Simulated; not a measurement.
## Geometry relaxation, with input and output: BaGdCuTe3 (part 2 of 4)

BaGdCuTe3 (disordered cell, 18 atoms in the cell); DFT PBE, scalar-relativistic, plane waves, PAW, spin-polarised; cutoff 420 eV, 1×1×1 k-mesh, Gaussian smearing of 0.1 eV, collinear spins. The structure derives from a Materials Project entry. The run did not end well. It belongs to a series of runs on one base structure; here: atoms packed at random, overlaps relaxed. The run did not end well; see the last part.

Geometry of the input (Å; fractional positions):
```
8.5482  0.0000  0.0000
0.0000  8.5482  0.0000
0.0000  0.0000  8.5482
Ba 0.6623  0.9398  0.2505
Ba 0.2925  0.7041  0.4099
Ba 0.0288  0.3459  0.9907
Cu 0.1848  0.0274  0.9079
Cu 0.5899  0.5133  0.5992
Cu 0.3778  0.3453  0.1464
Gd 0.3024  0.0994  0.4611
Gd 0.8918  0.4925  0.3787
Gd 0.6996  0.0312  0.7281
Te 0.2671  0.7230  0.0232
Te 0.0189  0.7703  0.7226
Te 0.7239  0.5588  0.9796
Te 0.3140  0.2792  0.7723
Te 0.9030  0.2679  0.6576
Te 0.9657  0.9835  0.4272
Te 0.5218  0.3505  0.3813
Te 0.9320  0.9846  0.0185
Te 0.4967  0.7974  0.7405
```

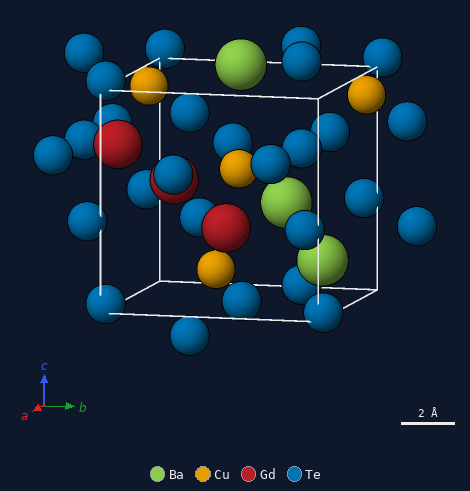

The geometry at step 5 of the log (spheres-only view of the cell of the calculation, seen slightly off an axis; bonded neighbours outside the cell are drawn too).

**What the program printed, continued**
```
SCF iter  42: F=—  HF=-128545.542064 eV  |F-HF|=—  |Δ(HF+E_count)|=   5.55e-2  Δρ=1.47e-2 (↑6.79e-4 ↓1.47e-2)  dr2=1.84e0  dr2_m=3.13e-1  M=21.023 μB ∫|m|=22.681 μB  β_m=0.20  ethr=7.39e-4  ⟨swp⟩=2.5  Hψ=410  notcnv=0  defer=47
SCF iter  43: F=—  HF=-128545.502146 eV  |F-HF|=—  |Δ(HF+E_count)|=   3.99e-2  Δρ=1.40e-2 (↑6.18e-4 ↓1.40e-2)  dr2=1.68e0  dr2_m=2.86e-1  M=21.002 μB ∫|m|=22.689 μB  β_m=0.05  ethr=6.44e-4  ⟨swp⟩=2.0  Hψ=387  notcnv=0  defer=47
SCF iter  44: F=—  HF=-128545.430739 eV  |F-HF|=—  |Δ(HF+E_count)|=   7.14e-2  Δρ=1.29e-2 (↑6.44e-4 ↓1.29e-2)  dr2=1.38e0  dr2_m=2.43e-1  M=21.057 μB ∫|m|=22.815 μB  β_m=0.04  ethr=5.88e-4  ⟨swp⟩=2.0  Hψ=347  notcnv=0  defer=47
SCF iter  45: F=—  HF=-128545.348112 eV  |F-HF|=—  |Δ(HF+E_count)|=   8.26e-2  Δρ=1.14e-2 (↑7.04e-4 ↓1.14e-2)  dr2=1.04e0  dr2_m=1.93e-1  M=21.069 μB ∫|m|=22.909 μB  β_m=0.09  ethr=4.83e-4  ⟨swp⟩=2.0  Hψ=402  notcnv=0  defer=47
SCF iter  46: F=—  HF=-128545.249445 eV  |F-HF|=—  |Δ(HF+E_count)|=   9.87e-2  Δρ=2.16e-2 (↑2.22e-3 ↓2.16e-2)  dr2=4.32e0  dr2_m=6.03e-1  M=20.228 μB ∫|m|=21.926 μB  β_m=0.21  ethr=3.64e-4  ⟨swp⟩=3.5  Hψ=676  notcnv=0  defer=47  recentre
SCF iter  47: F=—  HF=-128545.242750 eV  |F-HF|=—  |Δ(HF+E_count)|=   6.70e-3  Δρ=1.48e-2 (↑1.05e-3 ↓1.48e-2)  dr2=1.78e0  dr2_m=3.17e-1  M=20.532 μB ∫|m|=22.469 μB  β_m=0.47  ethr=3.64e-4  ⟨swp⟩=2.5  Hψ=409  notcnv=0  defer=47
SCF iter  48: F=—  HF=-128545.228943 eV  |F-HF|=—  |Δ(HF+E_count)|=   1.38e-2  Δρ=4.69e-3 (↑6.81e-4 ↓4.69e-3)  dr2=2.26e-1  dr2_m=2.58e-2  M=20.901 μB ∫|m|=22.843 μB  β_m=0.38  ethr=3.64e-4  ⟨swp⟩=2.5  Hψ=364  notcnv=0  defer=47
SCF iter  49: F=—  HF=-128545.419229 eV  |F-HF|=—  |Δ(HF+E_count)|=   1.90e-1  Δρ=5.95e-2 (↑3.20e-3 ↓5.95e-2)  dr2=3.00e1  dr2_m=5.13e0  M=19.232 μB ∫|m|=20.651 μB  β_m=0.14  ethr=7.92e-5  ⟨swp⟩=2.5  Hψ=641  notcnv=0  defer=47  recentre
SCF iter  50: F=—  HF=-128545.292505 eV  |F-HF|=—  |Δ(HF+E_count)|=   1.27e-1  Δρ=9.08e-3 (↑4.57e-4 ↓9.08e-3)  dr2=7.01e-1  dr2_m=1.15e-1  M=21.023 μB ∫|m|=22.916 μB  β_m=0.27  ethr=7.92e-5  ⟨swp⟩=3.0  Hψ=675  notcnv=0  defer=48
SCF iter  51: F=—  HF=-128545.349492 eV  |F-HF|=—  |Δ(HF+E_count)|=   5.70e-2  Δρ=1.08e-2 (↑4.20e-4 ↓1.08e-2)  dr2=1.01e0  dr2_m=1.68e-1  M=20.941 μB ∫|m|=22.755 μB  β_m=0.29  ethr=7.92e-5  ⟨swp⟩=2.5  Hψ=578  notcnv=0  defer=48
SCF iter  52: F=—  HF=-128545.289711 eV  |F-HF|=—  |Δ(HF+E_count)|=   5.98e-2  Δρ=8.97e-3 (↑4.45e-4 ↓8.97e-3)  dr2=6.70e-1  dr2_m=1.16e-1  M=20.985 μB ∫|m|=22.842 μB  β_m=0.63  ethr=7.92e-5  ⟨swp⟩=2.5  Hψ=464  notcnv=0  defer=48
SCF iter  53: F=—  HF=-128545.239589 eV  |F-HF|=—  |Δ(HF+E_count)|=   5.01e-2  Δρ=6.52e-3 (↑3.39e-4 ↓6.52e-3)  dr2=3.49e-1  dr2_m=6.09e-2  M=20.964 μB ∫|m|=22.838 μB  β_m=0.49  ethr=7.92e-5  ⟨swp⟩=2.0  Hψ=496  notcnv=0  defer=48
SCF iter  54: F=—  HF=-128545.222225 eV  |F-HF|=—  |Δ(HF+E_count)|=   1.74e-2  Δρ=4.38e-3 (↑2.99e-4 ↓4.38e-3)  dr2=1.53e-1  dr2_m=2.75e-2  M=20.951 μB ∫|m|=22.832 μB  β_m=0.38  ethr=7.92e-5  ⟨swp⟩=1.5  Hψ=341  notcnv=0  defer=48
SCF iter  55: F=—  HF=-128545.230867 eV  |F-HF|=—  |Δ(HF+E_count)|=   8.64e-3  Δρ=1.13e-2 (↑7.29e-4 ↓1.13e-2)  dr2=1.05e0  dr2_m=1.83e-1  M=20.472 μB ∫|m|=22.333 μB  β_m=0.09  ethr=5.38e-5  ⟨swp⟩=2.0  Hψ=423  notcnv=0  defer=48  recentre
SCF iter  56: F=—  HF=-128545.219856 eV  |F-HF|=—  |Δ(HF+E_count)|=   1.10e-2  Δρ=4.47e-3 (↑2.36e-4 ↓4.47e-3)  dr2=1.73e-1  dr2_m=2.81e-2  M=20.670 μB ∫|m|=22.535 μB  β_m=0.33  ethr=5.38e-5  ⟨swp⟩=1.0  Hψ=371  notcnv=0  defer=48
SCF iter  57: F=—  HF=-128545.218037 eV  |F-HF|=—  |Δ(HF+E_count)|=   1.82e-3  Δρ=1.68e-3 (↑1.25e-4 ↓1.68e-3)  dr2=2.26e-2  dr2_m=4.19e-3  M=20.838 μB ∫|m|=22.707 μB  β_m=0.35  ethr=5.38e-5  ⟨swp⟩=1.5  Hψ=324  notcnv=0  defer=48
SCF iter  58: F=—  HF=-128545.221591 eV  |F-HF|=—  |Δ(HF+E_count)|=   3.55e-3  Δρ=5.45e-3 (↑2.85e-4 ↓5.45e-3)  dr2=2.48e-1  dr2_m=4.26e-2  M=20.641 μB ∫|m|=22.521 μB  β_m=0.35  ethr=7.93e-6  ⟨swp⟩=2.0  Hψ=440  notcnv=0  defer=48
SCF iter  59: F=—  HF=-128545.240646 eV  |F-HF|=—  |Δ(HF+E_count)|=   1.91e-2  Δρ=1.43e-2 (↑8.45e-4 ↓1.43e-2)  dr2=1.66e0  dr2_m=2.93e-1  M=20.361 μB ∫|m|=22.219 μB  β_m=0.35  ethr=7.93e-6  ⟨swp⟩=2.0  Hψ=350  notcnv=0  defer=48  recentre
SCF iter  60: F=—  HF=-128545.220416 eV  |F-HF|=—  |Δ(HF+E_count)|=   2.02e-2  Δρ=4.11e-3 (↑2.16e-4 ↓4.11e-3)  dr2=1.41e-1  dr2_m=2.41e-2  M=20.683 μB ∫|m|=22.571 μB  β_m=0.68  ethr=7.93e-6  ⟨swp⟩=2.0  Hψ=601  notcnv=0  defer=48
SCF iter  61: F=—  HF=-128545.221391 eV  |F-HF|=—  |Δ(HF+E_count)|=   9.75e-4  Δρ=4.48e-3 (↑2.58e-4 ↓4.48e-3)  dr2=1.60e-1  dr2_m=2.89e-2  M=20.651 μB ∫|m|=22.541 μB  β_m=0.84  ethr=7.93e-6  ⟨swp⟩=1.5  Hψ=323  notcnv=0  defer=48
SCF iter  62: F=—  HF=-128545.219631 eV  |F-HF|=—  |Δ(HF+E_count)|=   1.76e-3  Δρ=2.60e-3 (↑1.66e-4 ↓2.60e-3)  dr2=5.33e-2  dr2_m=9.76e-3  M=20.706 μB ∫|m|=22.608 μB  β_m=0.78  ethr=7.93e-6  ⟨swp⟩=1.5  Hψ=323  notcnv=0  defer=48
SCF iter  63: F=—  HF=-128545.219669 eV  |F-HF|=—  |Δ(HF+E_count)|=   3.79e-5  Δρ=1.94e-3 (↑1.45e-4 ↓1.94e-3)  dr2=2.81e-2  dr2_m=5.46e-3  M=20.715 μB ∫|m|=22.625 μB  β_m=0.96  ethr=7.93e-6  ⟨swp⟩=1.5  Hψ=323  notcnv=0  defer=48
SCF iter  64: F=—  HF=-128545.219530 eV  |F-HF|=—  |Δ(HF+E_count)|=   1.40e-4  Δρ=1.05e-3 (↑1.18e-4 ↓1.05e-3)  dr2=8.88e-3  dr2_m=1.52e-3  M=20.740 μB ∫|m|=22.653 μB  β_m=0.31  ethr=7.93e-6  ⟨swp⟩=1.5  Hψ=329  notcnv=0  defer=48
SCF iter  65: F=—  HF=-128545.219309 eV  |F-HF|=—  |Δ(HF+E_count)|=   2.21e-4  Δρ=3.47e-4 (↑8.66e-5 ↓3.47e-4)  dr2=1.05e-3  dr2_m=1.63e-4  M=20.764 μB ∫|m|=22.675 μB  β_m=0.55  ethr=3.12e-6  ⟨swp⟩=2.0  Hψ=436  notcnv=0  defer=48
SCF iter  66: F=—  HF=-128545.219235 eV  |F-HF|=—  |Δ(HF+E_count)|=   7.34e-5  Δρ=3.19e-4 (↑7.99e-5 ↓3.19e-4)  dr2=9.61e-4  dr2_m=1.32e-4  M=20.771 μB ∫|m|=22.686 μB  β_m=0.44  ethr=3.67e-7  ⟨swp⟩=2.0  Hψ=629  notcnv=0  defer=48
SCF iter  67: F=—  HF=-128545.219273 eV  |F-HF|=—  |Δ(HF+E_count)|=   3.77e-5  Δρ=1.73e-4 (↑1.56e-5 ↓1.73e-4)  dr2=2.59e-4  dr2_m=4.04e-5  M=20.764 μB ∫|m|=22.676 μB  β_m=0.34  ethr=3.37e-7  ⟨swp⟩=2.0  Hψ=378  notcnv=0  defer=48
SCF iter  68: F=—  HF=-128545.219299 eV  |F-HF|=—  |Δ(HF+E_count)|=   2.57e-5  Δρ=2.23e-4 (↑3.26e-5 ↓2.23e-4)  dr2=4.08e-4  dr2_m=6.92e-5  M=20.777 μB ∫|m|=22.688 μB  β_m=0.26  ethr=9.08e-8  ⟨swp⟩=2.0  Hψ=429  notcnv=0  defer=48
SCF iter  69: F=-128545.219279 eV  HF=-128545.219290 eV  |F-HF|=1.12e-5  |Δ(HF+E_count)|=   8.68e-6  Δρ=4.00e-5 (↑6.71e-6 ↓4.00e-5)  dr2=1.30e-5  dr2_m=2.21e-6  M=20.773 μB ∫|m|=22.682 μB  ethr=3.51e-8  ⟨swp⟩=14.5  Hψ=2592  notcnv=0
SCF 1 converged in 69 iterations: F = -128545.219279 eV  dr2 = 1.30e-5
  greatest PAW one-centre occupation: 1.000 electrons in one spin orbital (limit 2), on the Cu atom at site 5 (counted from 0), in its partial waves of l = 0
relax step   1: F+E_penalty+E_count = -128545.21927872 eV  Δ(F+E_penalty+E_count) = +0.000e0 eV  max|allowed force component| = 2.627e0 eV/Å  Δτ_max = 0.0000 Å  (69 SCF iters, accepted)
Initial density: handed on by an earlier stage of this run
Starting moments: Σ|m| = 22.77 μB on 3 of 18 sites; this step starts from the density that it was given
Initial wavefunctions: those handed on with the density
iter 1 solved again at ethr=4.63e-4 eV; its pass at ethr=3.10e-3 eV (dr2=1.32e0 eV) is discarded
SCF iter   1: F=—  HF=-128546.255417 eV  |F-HF|=—  |Δ(HF+E_count)|=         —  Δρ=2.66e-2 (↑2.49e-2 ↓2.66e-2)  dr2=1.31e0  dr2_m=3.70e0  M=20.748 μB ∫|m|=22.377 μB  β_m=0.30  ethr=4.63e-4  ⟨swp⟩=1.0  Hψ=1466  notcnv=0  defer=53
preconditioner: auto → Resta (q_TF=auto, 2.394 Å⁻¹)  ε∞=7.0  [insulator: Δε(μ)=0.109 eV  Ē_g=7.194 eV  σ=0.100 eV  W_gap=0.55  n_scr=146 (ndim 8)  ℏωp=17.6 eV  f_vac=0.041  D(μ)=11.85/eV (n_scr^D=80)  ε∞_Penn≈7.0]
spin=Collinear: Resta preconditioning applied to the charge; magnetization (m = ρ↑ − ρ↓) channel mixes plain (no charge-response kernel on spin).
SCF iter   2: F=—  HF=-128546.983054 eV  |F-HF|=—  |Δ(HF+E_count)|=   7.28e-1  Δρ=5.19e-2 (↑1.82e-2 ↓5.19e-2)  dr2=2.18e1  dr2_m=4.99e0  M=19.083 μB ∫|m|=20.820 μB  β_m=0.33  ethr=4.61e-4  ⟨swp⟩=2.5  Hψ=620  notcnv=0  defer=53  recentre
preconditioner: auto → Kerker (q_TF=auto, 2.394 Å⁻¹)  [metal: Δε(μ)=0.048 eV  Ē_g=7.171 eV  σ=0.100 eV  W_gap=0.26  n_scr=146 (ndim 8)  ℏωp=17.6 eV  f_vac=0.041  D(μ)=28.05/eV (n_scr^D=250)]
spin=Collinear: Kerker preconditioning applied to the charge; magnetization (m = ρ↑ − ρ↓) channel mixes plain (no charge-response kernel on spin).
SCF iter   3: F=—  HF=-128547.044743 eV  |F-HF|=—  |Δ(HF+E_count)|=   6.17e-2  Δρ=1.95e-2 (↑1.63e-2 ↓1.95e-2)  dr2=1.53e0  dr2_m=1.69e0  M=20.600 μB ∫|m|=22.218 μB  β_m=0.32  ethr=4.61e-4  ⟨swp⟩=3.0  Hψ=676  notcnv=0  defer=53
SCF iter   4: F=—  HF=-128547.652104 eV  |F-HF|=—  |Δ(HF+E_count)|=   6.07e-1  Δρ=1.54e-2 (↑6.59e-3 ↓1.54e-2)  dr2=1.98e0  dr2_m=4.81e-1  M=21.009 μB ∫|m|=22.491 μB  β_m=0.33  ethr=4.61e-4  ⟨swp⟩=3.5  Hψ=632  notcnv=0  defer=53
SCF iter   5: F=—  HF=-128547.607156 eV  |F-HF|=—  |Δ(HF+E_count)|=   4.49e-2  Δρ=1.19e-2 (↑1.10e-3 ↓1.19e-2)  dr2=1.34e0  dr2_m=1.90e-1  M=20.528 μB ∫|m|=22.090 μB  β_m=0.30  ethr=4.61e-4  ⟨swp⟩=2.5  Hψ=725  notcnv=0  defer=53
SCF iter   6: F=—  HF=-128547.582689 eV  |F-HF|=—  |Δ(HF+E_count)|=   2.45e-2  Δρ=1.19e-2 (↑1.21e-3 ↓1.19e-2)  dr2=1.17e0  dr2_m=2.05e-1  M=21.005 μB ∫|m|=22.281 μB  β_m=0.25  ethr=4.61e-4  ⟨swp⟩=2.0  Hψ=528  notcnv=0  defer=53
SCF iter   7: F=—  HF=-128547.527126 eV  |F-HF|=—  |Δ(HF+E_count)|=   5.56e-2  Δρ=9.88e-3 (↑9.70e-4 ↓9.88e-3)  dr2=7.53e-1  dr2_m=1.49e-1  M=20.916 μB ∫|m|=22.254 μB  β_m=0.11  ethr=4.11e-4  ⟨swp⟩=2.0  Hψ=475  notcnv=0  defer=53
SCF iter   8: F=—  HF=-128547.489603 eV  |F-HF|=—  |Δ(HF+E_count)|=   3.75e-2  Δρ=9.59e-3 (↑5.69e-4 ↓9.59e-3)  dr2=7.30e-1  dr2_m=1.32e-1  M=20.534 μB ∫|m|=22.107 μB  β_m=0.14  ethr=2.64e-4  ⟨swp⟩=1.5  Hψ=337  notcnv=0  defer=53
SCF iter   9: F=—  HF=-128547.464983 eV  |F-HF|=—  |Δ(HF+E_count)|=   2.46e-2  Δρ=6.92e-3 (↑9.71e-4 ↓6.92e-3)  dr2=3.70e-1  dr2_m=7.03e-2  M=21.022 μB ∫|m|=22.423 μB  β_m=0.17  ethr=2.56e-4  ⟨swp⟩=2.0  Hψ=414  notcnv=0  defer=53
SCF iter  10: F=—  HF=-128547.444319 eV  |F-HF|=—  |Δ(HF+E_count)|=   2.07e-2  Δρ=3.51e-3 (↑7.90e-4 ↓3.51e-3)  dr2=2.07e-1  dr2_m=1.65e-2  M=20.659 μB ∫|m|=22.197 μB  β_m=0.20  ethr=1.30e-4  ⟨swp⟩=2.0  Hψ=399  notcnv=0  defer=53
SCF iter  11: F=—  HF=-128547.442692 eV  |F-HF|=—  |Δ(HF+E_count)|=   1.63e-3  Δρ=2.95e-3 (↑5.99e-4 ↓2.95e-3)  dr2=5.97e-2  dr2_m=1.38e-2  M=20.850 μB ∫|m|=22.341 μB  β_m=0.29  ethr=7.27e-5  ⟨swp⟩=2.0  Hψ=382  notcnv=0  defer=53
SCF iter  12: F=—  HF=-128547.450678 eV  |F-HF|=—  |Δ(HF+E_count)|=   7.99e-3  Δρ=9.59e-3 (↑9.31e-4 ↓9.59e-3)  dr2=8.86e-1  dr2_m=1.30e-1  M=20.312 μB ∫|m|=22.023 μB  β_m=0.60  ethr=2.09e-5  ⟨swp⟩=2.0  Hψ=644  notcnv=0  defer=53
SCF iter  13: F=—  HF=-128547.439480 eV  |F-HF|=—  |Δ(HF+E_count)|=   1.12e-2  Δρ=1.67e-3 (↑2.90e-4 ↓1.67e-3)  dr2=2.35e-2  dr2_m=4.00e-3  M=20.683 μB ∫|m|=22.248 μB  β_m=0.33  ethr=2.09e-5  ⟨swp⟩=2.0  Hψ=389  notcnv=0  defer=53
SCF iter  14: F=—  HF=-128547.438559 eV  |F-HF|=—  |Δ(HF+E_count)|=   9.21e-4  Δρ=4.38e-4 (↑1.09e-4 ↓4.38e-4)  dr2=1.81e-3  dr2_m=2.89e-4  M=20.734 μB ∫|m|=22.294 μB  β_m=0.44  ethr=8.23e-6  ⟨swp⟩=1.5  Hψ=318  notcnv=0  defer=53
SCF iter  15: F=—  HF=-128547.438639 eV  |F-HF|=—  |Δ(HF+E_count)|=   8.01e-5  Δρ=9.23e-4 (↑1.75e-4 ↓9.23e-4)  dr2=8.39e-3  dr2_m=1.18e-3  M=20.703 μB ∫|m|=22.286 μB  β_m=0.44  ethr=6.36e-7  ⟨swp⟩=2.0  Hψ=602  notcnv=0  defer=53
SCF iter  16: F=—  HF=-128547.438444 eV  |F-HF|=—  |Δ(HF+E_count)|=   1.95e-4  Δρ=2.01e-4 (↑6.94e-5 ↓2.01e-4)  dr2=4.81e-4  dr2_m=5.89e-5  M=20.738 μB ∫|m|=22.307 μB  β_m=0.55  ethr=6.36e-7  ⟨swp⟩=2.0  Hψ=454  notcnv=0  defer=53
SCF iter  17: F=—  HF=-128547.438463 eV  |F-HF|=—  |Δ(HF+E_count)|=   1.93e-5  Δρ=1.94e-4 (↑4.00e-5 ↓1.94e-4)  dr2=3.92e-4  dr2_m=5.07e-5  M=20.734 μB ∫|m|=22.305 μB  β_m=0.60  ethr=1.69e-7  ⟨swp⟩=2.0  Hψ=601  notcnv=0  defer=53
SCF iter  18: F=-128547.438384 eV  HF=-128547.438476 eV  |F-HF|=9.12e-5  |Δ(HF+E_count)|=   1.27e-5  Δρ=8.16e-5 (↑5.27e-5 ↓8.16e-5)  dr2=9.09e-5  dr2_m=6.29e-6  M=20.726 μB ∫|m|=22.298 μB  ethr=3.51e-8  ⟨swp⟩=12.0  Hψ=2114  notcnv=0
SCF 2 converged in 18 iterations: F = -128547.438384 eV  dr2 = 9.09e-5
[... from here on the iterations of each SCF are left out, up to the last one ...]
relax step   2: F+E_penalty+E_count = -128547.43838449 eV  Δ(F+E_penalty+E_count) = -2.219e0 eV  max|allowed force component| = 1.465e0 eV/Å  Δτ_max = 0.1949 Å  (18 SCF iters, accepted)
[... from here on the SCF iterations and repeated set-up lines of each step are left out, up to the last step ...]
SCF 3 converged in 31 iterations: F = -128549.557071 eV  dr2 = 6.59e-5
relax step   3: F+E_penalty+E_count = -128549.55707081 eV  Δ(F+E_penalty+E_count) = -2.119e0 eV  max|allowed force component| = 1.139e0 eV/Å  Δτ_max = 0.1930 Å  (31 SCF iters, accepted)
SCF 4 converged in 36 iterations: F = -128551.070567 eV  dr2 = 5.49e-5
relax step   4: F+E_penalty+E_count = -128551.07056741 eV  Δ(F+E_penalty+E_count) = -1.513e0 eV  max|allowed force component| = 9.795e-1 eV/Å  Δτ_max = 0.1919 Å  (36 SCF iters, accepted)
SCF 5 converged in 18 iterations: F = -128552.299534 eV  dr2 = 3.08e-5
relax step   5: F+E_penalty+E_count = -128552.29953359 eV  Δ(F+E_penalty+E_count) = -1.229e0 eV  max|allowed force component| = 7.371e-1 eV/Å  Δτ_max = 0.1951 Å  (18 SCF iters, accepted)
SCF 6 converged in 24 iterations: F = -128553.285767 eV  dr2 = 2.15e-5
relax step   6: F+E_penalty+E_count = -128553.28576729 eV  Δ(F+E_penalty+E_count) = -9.862e-1 eV  max|allowed force component| = 5.518e-1 eV/Å  Δτ_max = 0.1950 Å  (24 SCF iters, accepted)
SCF 7 converged in 27 iterations: F = -128553.938040 eV  dr2 = 3.67e-5
relax step   7: F+E_penalty+E_count = -128553.93804045 eV  Δ(F+E_penalty+E_count) = -6.523e-1 eV  max|allowed force component| = 4.529e-1 eV/Å  Δτ_max = 0.1957 Å  (27 SCF iters, accepted)
SCF 8 converged in 26 iterations: F = -128554.463973 eV  dr2 = 2.83e-5
relax step   8: F+E_penalty+E_count = -128554.46397275 eV  Δ(F+E_penalty+E_count) = -5.259e-1 eV  max|allowed force component| = 5.003e-1 eV/Å  Δτ_max = 0.1951 Å  (26 SCF iters, accepted)
SCF 9 converged in 22 iterations: F = -128554.909279 eV  dr2 = 7.68e-5
relax step   9: F+E_penalty+E_count = -128554.90927867 eV  Δ(F+E_penalty+E_count) = -4.453e-1 eV  max|allowed force component| = 4.412e-1 eV/Å  Δτ_max = 0.1949 Å  (22 SCF iters, accepted)
```

Timing: a run of the PBE relaxation behind this (18 atoms in its input) lasted 82 s of wall time on 8 threads of Arm Neoverse V1, with a peak memory of 1.2 GiB. Launch command: `dft run input.yaml --threads 8 --pin off --max-ram 14336MiB --backend cpu --events-out ev --progress --plain --runs-dir out`. The host was shared, so the time is rough. The program was a development build.
